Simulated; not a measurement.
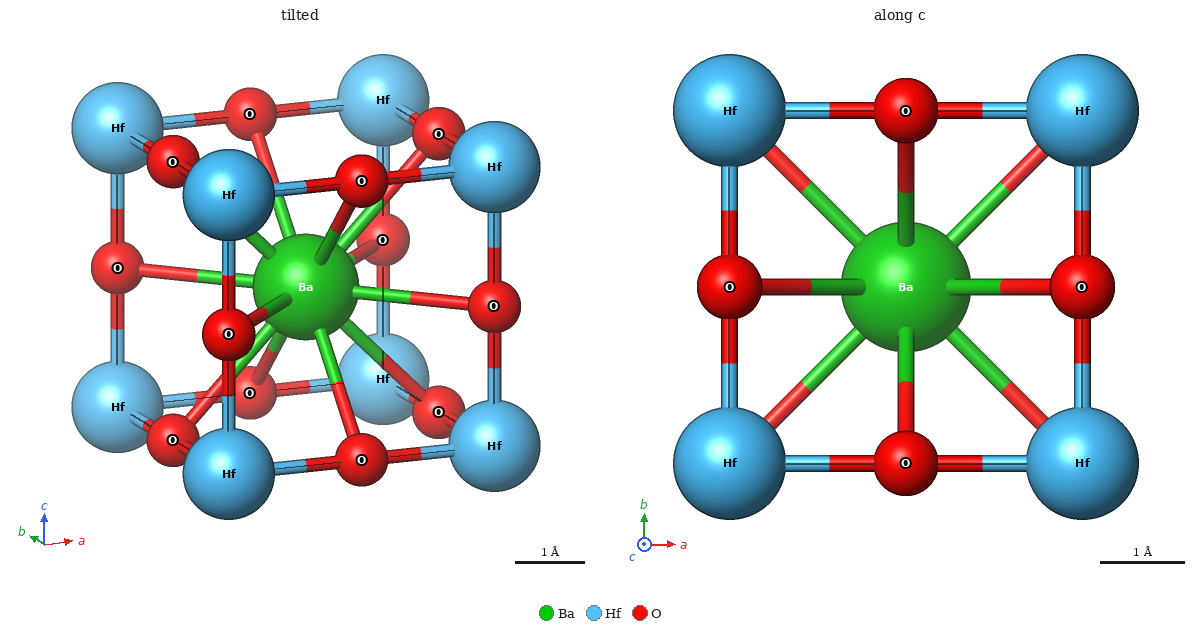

This ball-and-stick model is shown slightly off an axis and along the c axis. The lines enclose the conventional unit cell; boundary atoms appear with their images.

BaHfO3, cubic perovskite, space group Pm-3m (No. 221), a = 4.206 Å, b = 4.206 Å, c = 4.206 Å, α = 90.00°, β = 90.00°, γ = 90.00°. The initial geometry was a structure listed in the Materials Project. Earlier steps of the study, as a rule a relaxation of our own, may have changed the cell and positions, so they can lie some per cent off the listed ones. It was run through an electronic-structure code as a DFT input.

This one geometry was computed with an electronic-structure code (DFT, plane waves, PAW) at three levels of theory: HSE06, PBE and PBEsol.

> Which level gives the highest pressure at this volume, and what does that say about its equilibrium volume?

Highest: PBE (0.0 GPa), which points to the largest equilibrium volume. Lowest, with the smallest volume: PBEsol (-5.5 GPa). Levels within 0.5 GPa of each other can't be told apart.

> How does the band gap change with the level of theory?

PBEsol: a gap of 3.52 eV, indirect; PBE: a gap of 3.62 eV, indirect; HSE06: a gap of 5.13 eV, indirect.

> Collect the results in a table.

| level | cutoff (eV) | k-mesh of the run's cell | gap (eV) | pressure (GPa) |
| --- | --- | --- | --- | --- |
| HSE06 | 420 | 4×4×4 | 5.13 | -3.6 |
| PBE | 420 | 6×6×6 | 3.62 | 0.0 |
| PBEsol | 420 | 6×6×6 | 3.52 | -5.5 |

Gaps are taken on the k-mesh, the band path or extra points of each run.

Wall time of the runs with 5 atoms in the input: PBEsol single point, 42 s; PBE single point, 42 s; HSE06 single point, 7.1 min. They ran on one thread of Arm Neoverse V1. Launch command: `dft run input.yaml --threads 1 --pin off --max-ram 2560MiB --backend cpu --events-out ev --progress --plain --runs-dir out`. Each time covers all that its run computed. The hosts were shared, and the program was a development build.
